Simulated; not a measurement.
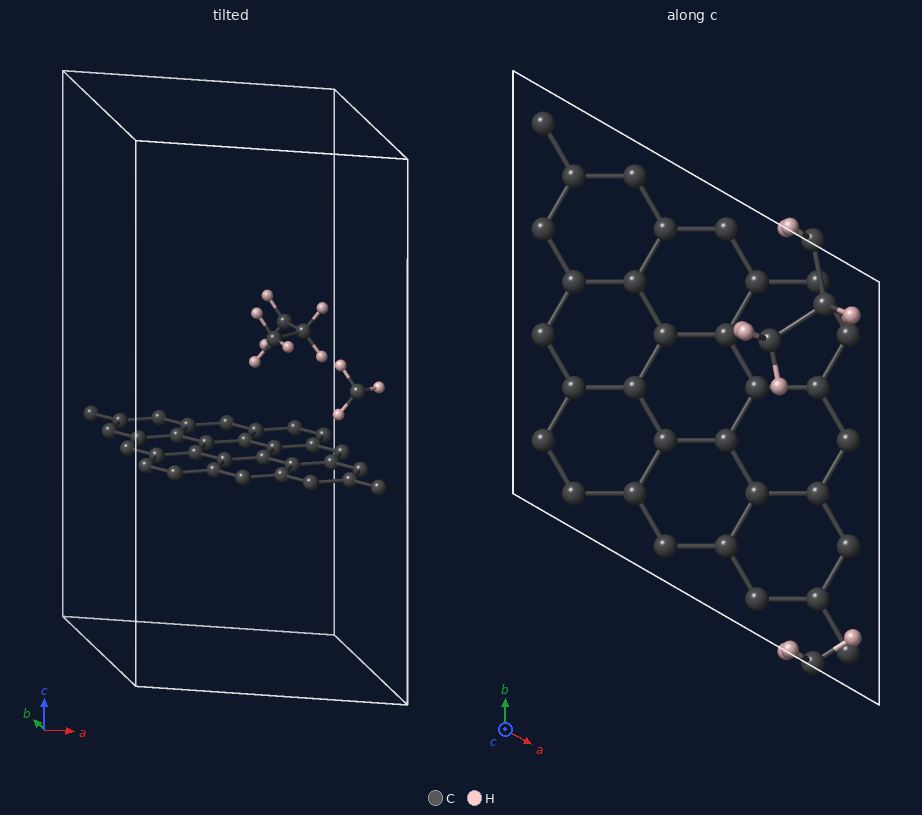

The crystal in a ball-and-stick representation, seen slightly off an axis and along the c axis. The frame is the simulation cell; atoms at its boundary are shown with their periodic copies. Cell: a = 9.860 Å, b = 9.860 Å, c = 19.814 Å, α = 90.00°, β = 90.00°, γ = 120.00°.

- Formula: H8C35.
- The cell comprises 1 formula unit: 8 H, 35 C.
- About every H there is one C at about 1.1 Å.

The cell started as a structure as deposited in the Crystallography Open Database, from which, or from its relaxed cell, a slab was cut and an adsorbate added. Earlier steps of the study, as a rule a relaxation of our own, may have changed the cell and positions, so they can lie some per cent off the listed ones. It was run through an electronic-structure code as a DFT input.

The PBE+D3(BJ) single point behind this (43 atoms in its input) took 12 s of wall time on 4 threads of Intel Xeon 6975P-C (Granite Rapids), with a peak memory of 4 GiB. The host was shared with other jobs. The program was a development build.
